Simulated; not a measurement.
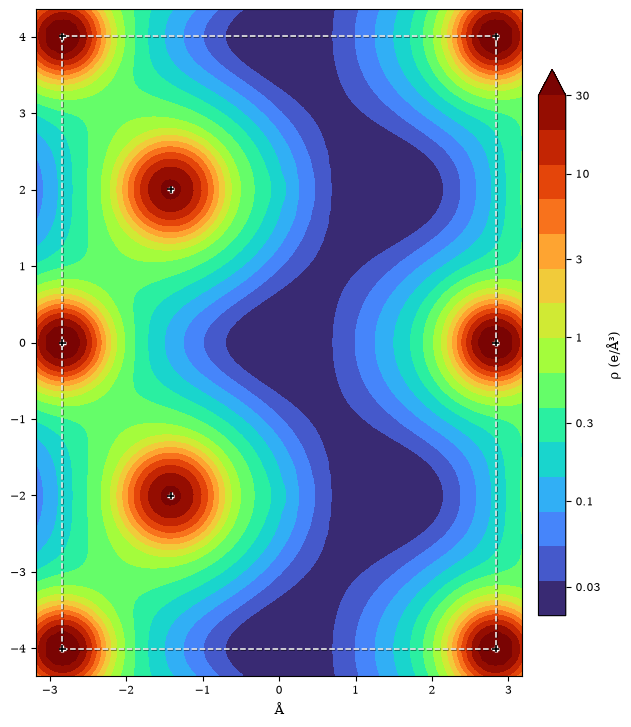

The valence pseudo-density on a plane through atoms (crosses mark nuclei in the plane).

These are results of DFT r2SCAN, scalar-relativistic, plane waves, PAW, not measurements.

Candidates:
A. GaAs, a = 5.67 Å, b = 5.67 Å, c = 5.67 Å, α = 90.00°, β = 90.00°, γ = 90.00°. Space group F-43m; a generated structure, not necessarily the stable one.
B. SiC, a = 3.08 Å, b = 3.08 Å, c = 10.08 Å, α = 90.00°, β = 90.00°, γ = 120.00°. Space group P6₃mc; a cell that goes back to a database of computed crystals (as listed there, or changed since), not necessarily the ambient phase.

### Which candidate gave the map?

Candidate A: GaAs on the (101) plane of the conventional cell, which holds Ga and As. Ga–As (2.45 Å): ρ is about 0.5 e/Å³ halfway.

Time and hardware: of two timed runs behind this (r2SCAN cell relaxation), the shorter needed 18 s of wall time and the longer 26 s, on 4 threads of Intel Xeon Platinum 8375C (Ice Lake) or Intel Xeon Platinum 8488C (Sapphire Rapids). Shared hosts; development build.
